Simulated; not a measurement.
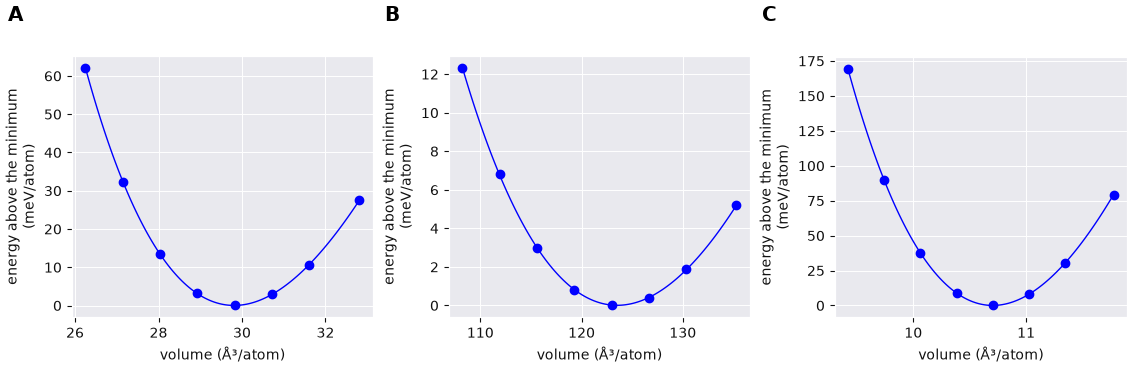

Each panel shows the energy above the minimum against volume for one of these solids: Cs, I4_1/amd (No. 141); In₂Bi, P6_3/mmc (No. 194); Mn, P6_3/mmc (No. 194).

Computed with an electronic-structure code: third-order Birch-Murnaghan fit to density functional energies at scaled volumes of the given relaxed cell, shape and atoms relaxed at each volume (as far as symmetry leaves them free); energies count from the fitted minimum; plane waves with PAW datasets, Γ-centred k mesh. Level: PBE, no spin polarisation.

Match the panels to the solids.

Answer. A is In₂Bi (energy above the minimum from 0.1 meV/atom to 62.2 meV/atom, V0 29.81 Å³/atom, B0 35.7 GPa); B is Cs (energy above the minimum from 0.0 meV/atom to 12.3 meV/atom, V0 123.5 Å³/atom, B0 1.71 GPa); C is Mn (energy above the minimum from 0.0 meV/atom to 169.4 meV/atom, V0 10.7 Å³/atom, B0 281 GPa).

For Mn, limits of the calculation: no spin polarisation, a magnetic state may lie lower.

Timing: 23 of the runs behind this (inputs of 2 to 6 atoms) took 14 s to 2.4 min of wall time each (median 46 s), on one thread of Arm Neoverse V2 or Intel Xeon Platinum 8488C (Sapphire Rapids). The hosts were shared with other jobs. The program was a development build.
